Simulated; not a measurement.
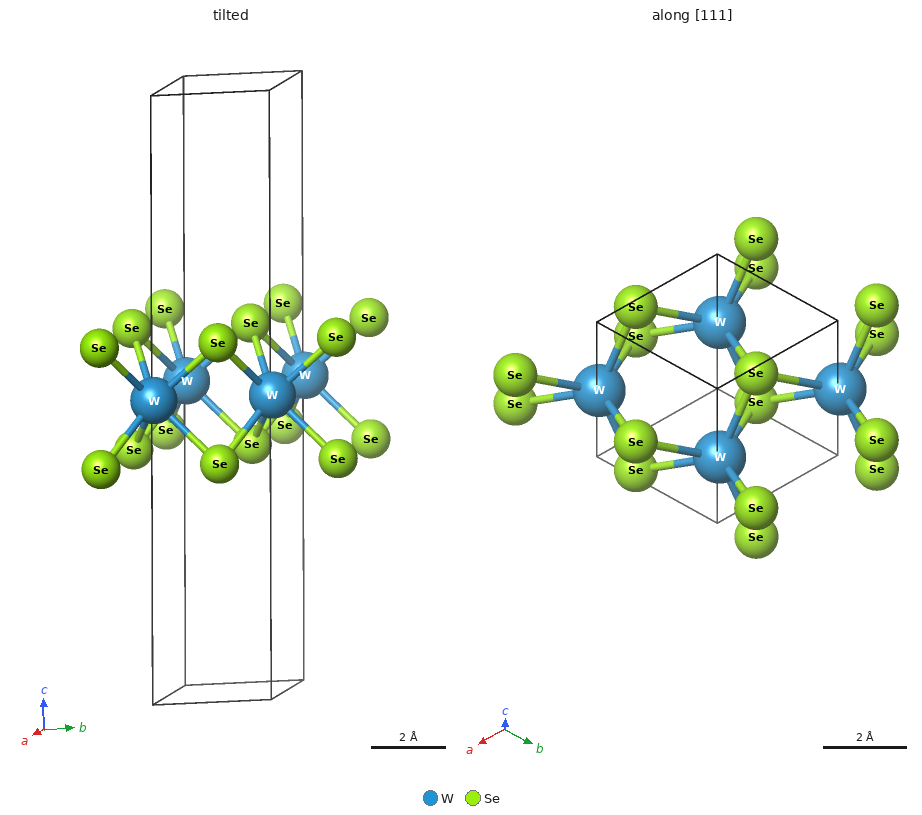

View slightly off an axis and along [111], drawn as a ball-and-stick model. The simulation cell is drawn as a box. A few atoms beyond the faces are included.

Describe the crystal.

The material is WSe2. There are 3 atoms in the cell: 1 W, 2 Se. About every W there are six Se in a distorted trigonal prismatic arrangement at about 2.5 to 2.6 Å. Each Se is bonded to three W in a trigonal pyramidal arrangement at about 2.5 to 2.6 Å. Some metal-metal contacts may not be counted. The contacts within bonding distance build WSe2 layers parallel to (001).

Provenance: a structure listed in the Materials Project. The cell was then strained or its atoms displaced on purpose. It went into a calculation with the program.

At this level of theory the run's own cell isn't at rest (forces up to 1.7 eV/Å), so its distances can differ from those at equilibrium, the more so the softer the solid.

Time and hardware: the PBEsol single point behind this (3 atoms in its input) took 27 s (wall time) on 2 threads of Arm Neoverse V1, with a peak memory of 0.74 GiB. The host was shared with other jobs. The program was a development build.
